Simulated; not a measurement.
# Geometry relaxation, with input and output: Ta5Si3 (part 1 of 2)

System: Ta5Si3 (I4/mcm, 16 atoms in the cell).
Method: DFT, PBE, plane-wave PAW, default files, scalar-relativistic, frozen cores, no spin polarisation.

Its volume is 0.94 times that of the source entry. It belongs to a series of runs on one base structure; here: volume scaled by 0.94, ions relaxed.

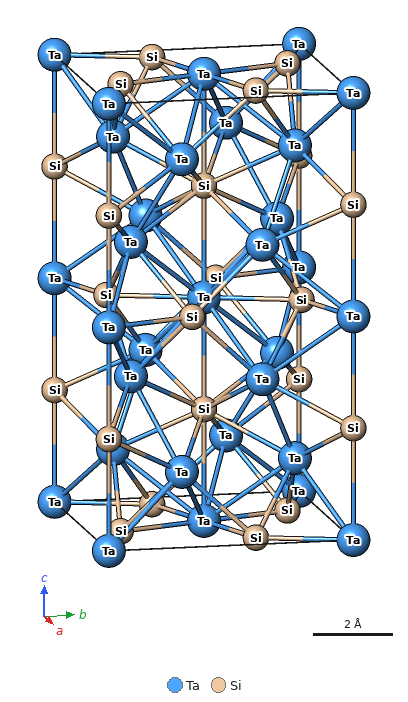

**Figure 1.** The structure as given in the input (ball-and-stick view of the cell 2 times as large as that of the calculation, set on its symmetry axes, seen slightly off an axis).

Input
```yaml
crystal:
  lattice:
    - [-3.1919813352, 3.1919813352, 5.8153129344]
    - [3.1919813352, -3.1919813352, 5.8153129344]
    - [3.1919813352, 3.1919813352, -5.8153129344]
  atoms:
    - { symbol: Ta, position: [0.8149779899, 0.3149779899, 0.8292632198] }
    - { symbol: Ta, position: [0.3149779899, 0.4857147701, 0.5] }
    - { symbol: Ta, position: [0.4857147701, 0.9857147701, 0.1707367802] }
    - { symbol: Ta, position: [0.9857147701, 0.8149779899, 0.5] }
    - { symbol: Ta, position: [0.6850220101, 0.5142852299, 0.5] }
    - { symbol: Ta, position: [0.1850220101, 0.6850220101, 0.1707367802] }
    - { symbol: Ta, position: [0.0142852299, 0.1850220101, 0.5] }
    - { symbol: Ta, position: [0.5142852299, 0.0142852299, 0.8292632198] }
    - { symbol: Ta, position: [0.0, 0.0, 0.0] }
    - { symbol: Ta, position: [0.5, 0.5, 0.0] }
    - { symbol: Si, position: [0.25, 0.25, 0.0] }
    - { symbol: Si, position: [0.75, 0.75, 0.0] }
    - { symbol: Si, position: [0.869884259, 0.369884259, 0.2397685179] }
    - { symbol: Si, position: [0.369884259, 0.130115741, 0.5] }
    - { symbol: Si, position: [0.130115741, 0.630115741, 0.7602314821] }
    - { symbol: Si, position: [0.630115741, 0.869884259, 0.5] }
kpoints:
  mp_grid: { grid: [8, 8, 8] }
scf:
  occupations: { method: fermi_dirac, width: 0.05 }
hamiltonian:
  xc: pbe
  pseudopotentials: { kind: paw, frozen_core: stored }
output:
  forces: true
  stress: true
  populations: true
  efg: { quadrupole_moments_barn: { Ta: 3.17 } }
  write_density: true
  write_potential: true
  elf: true
  volumetric_format: npy
relax:
  f_tol: 0.02
  max_steps: 60
```

Run on 4 threads of Intel Xeon @ 2.50GHz (Skylake/Cascade Lake), 64 GiB of memory available, shared host.

Run as:
```bash
dft run input.yaml --threads 4 --pin off --max-ram 8192MiB --backend cpu --events-out ev --progress --plain --runs-dir out
```

Log
```
Warning: output.stress: scf.convergence.dr2_threshold = 1e-7 eV (the SCF's general default) is looser than the 1.6e-9 eV advised for a printed stress (1e-10 eV for each atom of the cell: 16). What an SCF threshold leaves in a stress goes as its square root, and in the free energy as the threshold itself, and one threshold admits the most on a small cell: of the crystals measured, under no hybrid functional and no lock of the moments, on runs that ended without the residual-converged pass, on stresses that held no estimate of that error, the worst erred by over 100 MPa in a component at 1e-7 eV an atom and by under 5 at 1e-10. Every solve of this run answers to scf.convergence.dr2_threshold, and the tensor of one is reported: a single SCF on the reported geometry and on this run's grids (its basis.xc_grid and basis.ecutrho_ratio typed), with scf.convergence.dr2_threshold at 1.6e-9 eV or tighter, prints it and tightens no other solve. Else set scf.convergence.dr2_threshold to 1.6e-9 eV or tighter. The threshold is an SCF's pass mark: one that does not reach it within its budget of iterations ends unconverged, or closes short of it on a stop that the run arms, and scf.convergence.dr2_threshold's page says what that costs each kind of run
Ta: output.efg is read without spin–orbit coupling, which moves field gradients at and beside such atoms by some per cent and up to a factor of two; PAW files take it under magnetization.noncollinear and magnetization.spin_orbit
Engine: dft, x86_64-unknown-linux-gnu
Pseudopotentials: kind: paw
Pseudopotential: Ta, paw, valence charge 13, recommended cutoff 420 eV (normal), Ta.paw
Pseudopotential: Si, paw, valence charge 4, recommended cutoff 420 eV (normal), Si.paw
Functional definition: PBE
  parameter kappa = 0.804
  parameter beta = 0.06672455060314922
  exchange = pbe_x(kappa = kappa, mu = beta*pi^2/3)
  correlation = pbe_c(beta = beta)
Crystal: 16 atoms, lattice volume = 237.003 Å³
Basis set: ecut = 420 eV, 4675 PW (Γ), exchange–correlation on 100×100×100 points (8 copies of the dense FFT grid, shifted against one another)
Bands: 93, of which v1, the nominal top of the filled ones, is band 77 counted from 1 (76 counted from 0)
Symmetry: 16 space group operations
Space group: I4/mcm (ITA 140), of the structure as read, at distance tolerance 6.2e-5 Å
k-points: 59 of 512
Non-local potential: Ta, projectors of the file, l = 0: 3, l = 1: 2, l = 2: 2, l = 3: 1
Non-local potential: Si, projectors of the file, l = 0: 2, l = 1: 2, l = 2: 2
PAW form: soft (Blöchl's): semilocal exchange-correlation on the pseudo side does not see the compensation charge
PAW one-centre angular grid: Ta, 590 points (default); XC on 64 Gauss nodes
PAW one-centre angular grid: Si, 110 points (default); XC on 64 Gauss nodes
Initial density: superposition of atomic densities (neutral atoms: chi_scale 0, normalization atom), corrected by the library's trained network
Initial wavefunctions: pseudopotential atomic-orbital guess
Functional: x = pbe(κ = 0.804, μ = 0.2195149727645171), c = pbe(β = 0.06672455060314922)
SCF iter   1: F=—  HF=-103146.151367 eV  |F-HF|=—  |Δ(HF+E_count)|=         —  Δρ=3.91e-3  dr2=7.12e-2  ethr=1.77e-3  ⟨swp⟩=6.2  Hψ=22818  notcnv=0  defer=6
preconditioner: auto → Kerker (q_TF=auto, 2.539 Å⁻¹)  [metal: Δε(μ)=0.021 eV  Ē_g=6.005 eV  σ=0.050 eV  W_gap=0.10  n_scr=60 (ndim 8)  ℏωp=20.7 eV  f_vac=0.000  D(μ)=5.60/eV (n_scr^D=34)]
SCF iter   2: F=—  HF=-103146.140400 eV  |F-HF|=—  |Δ(HF+E_count)|=   1.10e-2  Δρ=2.18e-3  dr2=2.27e-2  ethr=4.62e-5  ⟨swp⟩=1.9  Hψ=6599  notcnv=0  defer=77
SCF iter   3: F=—  HF=-103146.136264 eV  |F-HF|=—  |Δ(HF+E_count)|=   4.14e-3  Δρ=3.81e-4  dr2=8.41e-4  ethr=1.47e-5  ⟨swp⟩=2.0  Hψ=7318  notcnv=0  defer=77
SCF iter   4: F=—  HF=-103146.135882 eV  |F-HF|=—  |Δ(HF+E_count)|=   3.82e-4  Δρ=1.13e-4  dr2=2.34e-5  ethr=5.46e-7  ⟨swp⟩=2.0  Hψ=7284  notcnv=0  defer=77
iter 5 did not close the SCF: its close was put off for the readings that it lacked (scf_convergence_deferred on its scf_iter line)
SCF iter   5: F=-103146.135877 eV  HF=-103146.135878 eV  |F-HF|=1.73e-6  |Δ(HF+E_count)|=   3.65e-6  Δρ=1.95e-5  dr2=2.21e-6  ethr=1.52e-8  ⟨swp⟩=2.0  Hψ=7568  notcnv=0  defer=77
SCF iter   6: F=-103146.135878 eV  HF=-103146.135878 eV  |F-HF|=3.66e-8  |Δ(HF+E_count)|=   3.36e-7  Δρ=5.22e-6  dr2=7.39e-8  ethr=1.44e-9  ⟨swp⟩=7.6  Hψ=36331  notcnv=0
SCF 1 converged in 6 iterations: F = -103146.135878 eV  dr2 = 7.39e-8
  greatest PAW one-centre occupation: 1.000 electrons in one spin orbital (limit 2), on the Ta atom at site 9 (counted from 0), in its partial waves of l = 0
relax step   1: F+E_penalty+E_count = -103146.13587800 eV  Δ(F+E_penalty+E_count) = +0.000e0 eV  max|allowed force component| = 9.926e-2 eV/Å  Δτ_max = 0.0000 Å  (6 SCF iters, dr2 threshold 1.00e-5 eV, accepted)
Initial density: handed on by an earlier stage of this run
Initial wavefunctions: those handed on with the density
iter 1 solved again at ethr=1.04e-5 eV; its pass at ethr=3.10e-3 eV (dr2=1.60e-2 eV) is discarded
SCF iter   1: F=—  HF=-103146.138084 eV  |F-HF|=—  |Δ(HF+E_count)|=         —  Δρ=1.27e-3  dr2=1.53e-2  ethr=1.04e-5  ⟨swp⟩=1.9  Hψ=13696  notcnv=0  defer=208
preconditioner: auto → Kerker (q_TF=auto, 2.539 Å⁻¹)  [metal: Δε(μ)=0.025 eV  Ē_g=5.990 eV  σ=0.050 eV  W_gap=0.12  n_scr=60 (ndim 8)  ℏωp=20.7 eV  f_vac=0.000  D(μ)=5.57/eV (n_scr^D=34)]
SCF iter   2: F=—  HF=-103146.136362 eV  |F-HF|=—  |Δ(HF+E_count)|=   1.72e-3  Δρ=7.40e-4  dr2=5.21e-3  ethr=9.94e-6  ⟨swp⟩=1.0  Hψ=5279  notcnv=0  defer=208
SCF iter   3: F=—  HF=-103146.135367 eV  |F-HF|=—  |Δ(HF+E_count)|=   9.95e-4  Δρ=1.40e-4  dr2=2.16e-4  ethr=3.38e-6  ⟨swp⟩=2.0  Hψ=7090  notcnv=0  defer=208
SCF iter   4: F=—  HF=-103146.135096 eV  |F-HF|=—  |Δ(HF+E_count)|=   2.71e-4  Δρ=4.93e-5  dr2=4.70e-6  ethr=1.40e-7  ⟨swp⟩=2.0  Hψ=7146  notcnv=0  defer=208
SCF iter   5: F=-103146.135095 eV  HF=-103146.135095 eV  |F-HF|=1.68e-7  |Δ(HF+E_count)|=   8.83e-7  Δρ=7.23e-6  dr2=2.42e-7  ethr=4.00e-10  ⟨swp⟩=9.9  Hψ=38499  notcnv=0
SCF 2 converged in 5 iterations: F = -103146.135095 eV  dr2 = 2.42e-7
relax step   2: F+E_penalty+E_count = -103146.13509490 eV  Δ(F+E_penalty+E_count) = +7.831e-4 eV  max|allowed force component| = 1.177e-1 eV/Å  Δτ_max = 0.0103 Å  (5 SCF iters, dr2 threshold 6.16e-7 eV, rejected (line search))
SCF iter   1: F=—  HF=-103146.138857 eV  |F-HF|=—  |Δ(HF+E_count)|=         —  Δρ=7.12e-4  dr2=4.62e-3  ethr=3.21e-5  ⟨swp⟩=2.0  Hψ=8874  notcnv=0  defer=190
preconditioner: auto → Kerker (q_TF=auto, 2.539 Å⁻¹)  [metal: Δε(μ)=0.021 eV  Ē_g=5.998 eV  σ=0.050 eV  W_gap=0.11  n_scr=60 (ndim 8)  ℏωp=20.7 eV  f_vac=0.000  D(μ)=5.58/eV (n_scr^D=34)]
SCF iter   2: F=—  HF=-103146.138366 eV  |F-HF|=—  |Δ(HF+E_count)|=   4.91e-4  Δρ=4.06e-4  dr2=1.48e-3  ethr=3.00e-6  ⟨swp⟩=1.1  Hψ=6319  notcnv=0  defer=193
SCF iter   3: F=—  HF=-103146.138071 eV  |F-HF|=—  |Δ(HF+E_count)|=   2.95e-4  Δρ=8.23e-5  dr2=8.07e-5  ethr=9.59e-7  ⟨swp⟩=2.0  Hψ=6865  notcnv=0  defer=193
SCF iter   4: F=—  HF=-103146.137811 eV  |F-HF|=—  |Δ(HF+E_count)|=   2.60e-4  Δρ=2.79e-5  dr2=1.54e-6  ethr=5.24e-8  ⟨swp⟩=2.0  Hψ=7135  notcnv=0  defer=193
SCF iter   5: F=-103146.137811 eV  HF=-103146.137811 eV  |F-HF|=4.79e-8  |Δ(HF+E_count)|=   2.68e-7  Δρ=3.92e-6  dr2=6.59e-8  ethr=6.49e-11  ⟨swp⟩=7.1  Hψ=38011  notcnv=0
SCF 3 converged in 5 iterations: F = -103146.137811 eV  dr2 = 6.59e-8
  greatest PAW one-centre occupation: 1.000 electrons in one spin orbital (limit 2), on the Ta atom at site 8 (counted from 0), in its partial waves of l = 0
relax step   3: F+E_penalty+E_count = -103146.13781105 eV  Δ(F+E_penalty+E_count) = -1.933e-3 eV  max|allowed force component| = 7.584e-3 eV/Å  Δτ_max = 0.0045 Å  (5 SCF iters, accepted)
```

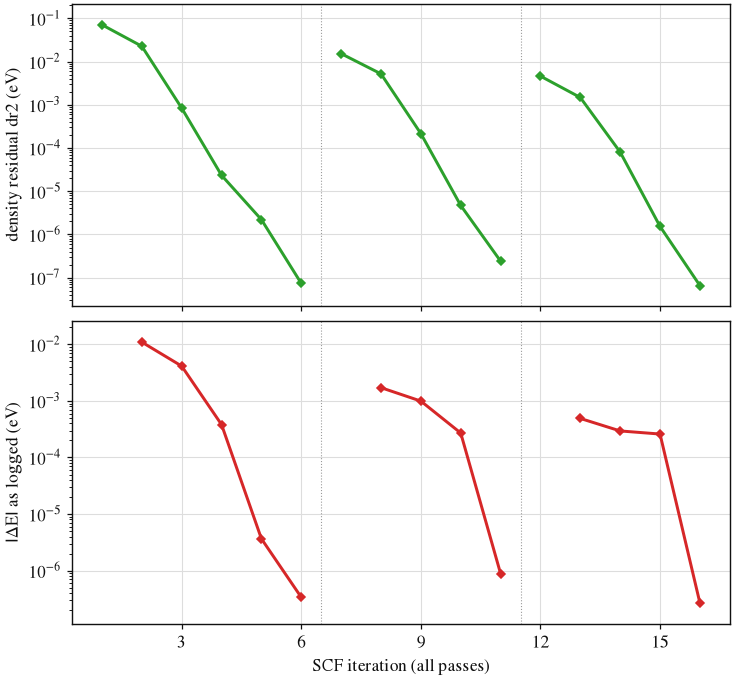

**Figure 2.** Convergence of the self-consistent field: density residual dr2 and size of the energy change against the SCF iteration. The dotted lines part the SCF passes of the relaxation: geometry steps, rejected trials and re-solves on a re-selected basis. The passes take 6, 5 and 5 iterations.

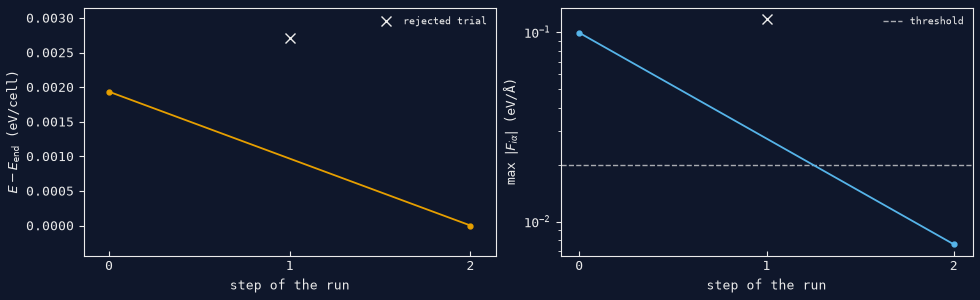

**Figure 3.** Progress of the relaxation, step by step (the first geometry is step 0 here and step 1 in the log). The energy falls by 1.9 meV per cell of the calculation in 2 geometry steps. The largest force component goes from 0.099 to 0.0076 eV/Å. The line search rejected the trial step at point 1 (counted from 0) and went back. The largest moves, 0.005 Å, are those of 8 atoms (Ta1, Ta2, Ta3, Ta4 and others). By element the largest moves are Ta 0.005 Å, Si 0.001 Å. The cell stays as it was. Among the contacts that change: Ta1–Ta6 2.784 → 2.778 Å, Ta1–Si13 2.548 → 2.552 Å. The space group stays I4/mcm (No. 140). (Atoms are counted from 1 in the order of the input.)

```
NSCF: frozen V_eff on 59 k-points
the band table was solved once a step of the walk had ended and its energy, with any forces and stress, was formed, with the checks that follow a solve (23830 applications of the Hamiltonian). They found nothing against the state; the energy, forces and stress were not computed again (output.eigenvalues in the input reference)
SCF converged after 5 iterations
Free energy (F): -103146.137811 eV
Harris-Foulkes:  -103146.137811 eV  (|F-HF|=4.79e-8)
Internal energy: -103146.091975 eV  (E = F + TS)
E sigma→0 (E₀):  -103146.114893 eV
Entropy (-TS):   -0.045836 eV (-2.865 meV/atom)
Fermi energy:    18.821695 eV
--- Per-component energies (eV) ---
  E_band       = -835.427923
  E_kinetic    = 3968.404970
  E_local      = -6004.111410  (includes V_loc(G=0)·N_el)
  E_nonlocal   = 309.462267
  E_hartree    = 2204.130774
  E_xc         = -2546.224590
  E_vxc        = -2361.350458  (∫ρ·V_xc dr)
  E_paw        = -87051.292971  (= ΣΔE_a)
  E_vpaw       = -1156.094641  (= ΣTr[D̂ρ^β])
  E_aug_tail   = 0.001416  (compensation charges beyond the density's cutoff)
  E_ewald      = -14026.462431
  E_smearing   = -0.045836  (= −TS)
  E_closure    = -0.000000  (closes the sum)
  Σ components = -103146.137811   (vs F -103146.137811, Δ=0.00e0)
--- Forces (eV/Å), atoms counted from 1 ---
  atom   1  Ta    -0.00364140    -0.00364140    -0.00217847
  atom   2  Ta     0.00364140    -0.00364140    -0.00217847
  atom   3  Ta     0.00364140     0.00364140    -0.00217847
  atom   4  Ta    -0.00364140     0.00364140    -0.00217847
  atom   5  Ta    -0.00364140     0.00364140     0.00217847
  atom   6  Ta     0.00364140     0.00364140     0.00217847
  atom   7  Ta     0.00364140    -0.00364140     0.00217847
  atom   8  Ta    -0.00364140    -0.00364140     0.00217847
  atom   9  Ta     0.00000000    -0.00000000     0.00000000
  atom  10  Ta     0.00000000     0.00000000     0.00000000
  atom  11  Si     0.00000000     0.00000000     0.00000000
  atom  12  Si     0.00000000     0.00000000     0.00000000
  atom  13  Si     0.00758413     0.00758413     0.00000000
  atom  14  Si    -0.00758413     0.00758413     0.00000000
  atom  15  Si    -0.00758413    -0.00758413     0.00000000
  atom  16  Si     0.00758413    -0.00758413     0.00000000
  max |Σ_I F_I| component: 3.47e-18 eV/Å
--- Stress (GPa, compression-positive) ---
       20.452964       0.000000       0.000000
        0.000000      20.452964       0.000000
        0.000000       0.000000      19.243001
  P = ⅓ Tr σ = 20.0496 GPa (200.496 kbar)
--- PAW observables at the nuclei: V_zz in 10²¹ V/m², potentials from the cell's mean, atoms counted from 1 ---
  atom   1  Ta V_zz =    -8.360334   η = 0.6948   by run symmetry: allowed   C_q = -640.8218 MHz
            electrostatic potential = -14500.259386 V   contact ρ = none
  atom   2  Ta V_zz =    -8.360334   η = 0.6948   by run symmetry: allowed   C_q = -640.8218 MHz
            electrostatic potential = -14500.259386 V   contact ρ = none
  atom   3  Ta V_zz =    -8.360334   η = 0.6948   by run symmetry: allowed   C_q = -640.8218 MHz
            electrostatic potential = -14500.259386 V   contact ρ = none
  atom   4  Ta V_zz =    -8.360334   η = 0.6948   by run symmetry: allowed   C_q = -640.8218 MHz
            electrostatic potential = -14500.259386 V   contact ρ = none
  atom   5  Ta V_zz =    -8.360334   η = 0.6948   by run symmetry: allowed   C_q = -640.8218 MHz
            electrostatic potential = -14500.259386 V   contact ρ = none
  atom   6  Ta V_zz =    -8.360334   η = 0.6948   by run symmetry: allowed   C_q = -640.8218 MHz
            electrostatic potential = -14500.259386 V   contact ρ = none
  atom   7  Ta V_zz =    -8.360334   η = 0.6948   by run symmetry: allowed   C_q = -640.8218 MHz
            electrostatic potential = -14500.259386 V   contact ρ = none
  atom   8  Ta V_zz =    -8.360334   η = 0.6948   by run symmetry: allowed   C_q = -640.8218 MHz
            electrostatic potential = -14500.259386 V   contact ρ = none
  atom   9  Ta V_zz =   +12.922806   η = 0.0000   by run symmetry: allowed   C_q = +990.5364 MHz
            electrostatic potential = -14500.819668 V   contact ρ = none
  atom  10  Ta V_zz =   +12.922806   η = 0.0000   by run symmetry: allowed   C_q = +990.5364 MHz
            electrostatic potential = -14500.819668 V   contact ρ = none
  atom  11  Si V_zz =    +1.924896   η = 0.0000   by run symmetry: allowed
            electrostatic potential = -1375.034286 V   contact ρ = none
  atom  12  Si V_zz =    +1.924896   η = 0.0000   by run symmetry: allowed
            electrostatic potential = -1375.034286 V   contact ρ = none
  atom  13  Si V_zz =    +2.187157   η = 0.7726   by run symmetry: allowed
            electrostatic potential = -1375.593596 V   contact ρ = none
  atom  14  Si V_zz =    +2.187157   η = 0.7726   by run symmetry: allowed
            electrostatic potential = -1375.593596 V   contact ρ = none
  atom  15  Si V_zz =    +2.187157   η = 0.7726   by run symmetry: allowed
            electrostatic potential = -1375.593596 V   contact ρ = none
  atom  16  Si V_zz =    +2.187157   η = 0.7726   by run symmetry: allowed
            electrostatic potential = -1375.593596 V   contact ρ = none
--- Band table (eV; the first three rows and the last of 59) ---
  k-point 0: bands = ["-48.9966", "-48.9653", "-48.9615", "-48.9615", "-48.9435", "-48.9390", "-48.9271", "-48.9271", "-48.6559", "-48.6526", "-15.9654", "-15.9353", "-15.8863", "-15.8624", "-15.8624", "-15.8074", "-15.7880", "-15.7880", "-15.6634", "-15.6412", "-15.6412", "-15.5811", "-15.5785", "-15.5378", "-15.5378", "-15.5115", "-15.4848", "-15.4773", "-15.3870", "-15.3642", "-15.3604", "-15.3604", "-15.2607", "-15.2607", "-15.2204", "-15.2204", "-15.1349", "-15.1349", "-15.1172", "-15.1012", "6.3873", "8.1911", "9.6253", "10.2462", "10.7687", "10.7687", "12.1033", "12.5121", "12.6265", "12.8442", "12.8442", "13.3905", "14.3212", "14.3212", "14.7967", "14.9462", "14.9999", "14.9999", "15.2593", "15.2593", "15.4146", "15.4338", "15.6056", "15.7456", "16.1493", "16.1493", "16.4709", "16.6528", "17.1241", "17.1241", "17.1970", "17.3525", "17.5036", "17.5963", "17.8577", "18.1617", "18.1617", "19.3702", "19.3756", "19.3756", "20.0913", "20.0913", "20.1891", "20.2081", "20.4203", "20.4975", "20.4975", "20.5257", "20.5257", "20.6977", "20.9735", "21.3400", "22.0479"]
  k-point 1: bands = ["-48.9947", "-48.9655", "-48.9652", "-48.9615", "-48.9412", "-48.9371", "-48.9287", "-48.9274", "-48.6556", "-48.6528", "-15.9575", "-15.9453", "-15.8731", "-15.8511", "-15.8357", "-15.8301", "-15.7863", "-15.7805", "-15.7084", "-15.6677", "-15.6081", "-15.5978", "-15.5788", "-15.5416", "-15.5109", "-15.4954", "-15.4908", "-15.4842", "-15.4157", "-15.3666", "-15.3570", "-15.3189", "-15.2771", "-15.2609", "-15.2172", "-15.2156", "-15.1418", "-15.1393", "-15.1155", "-15.1050", "6.5267", "8.1827", "9.6247", "10.1354", "10.4793", "10.6824", "12.2108", "12.4761", "12.6451", "12.8479", "13.0866", "13.2259", "14.1484", "14.4967", "14.8018", "14.8973", "15.0043", "15.0469", "15.2865", "15.2908", "15.5193", "15.5201", "15.8013", "15.9166", "16.0163", "16.2679", "16.4938", "16.6628", "16.8714", "16.8854", "17.1192", "17.2293", "17.2766", "17.3080", "17.7971", "18.7155", "18.7490", "18.9523", "19.1287", "19.5990", "19.9250", "19.9789", "20.1118", "20.3767", "20.4537", "20.5166", "20.5984", "20.6403", "20.9717", "20.9962", "21.1296", "21.6991", "21.8888"]
```

The run behind this (16 atoms in its input) took 63 s of wall time on 4 threads of Intel Xeon Platinum 8259CL (Skylake/Cascade Lake). The machine was shared, so the time is rough. The program was a development build.
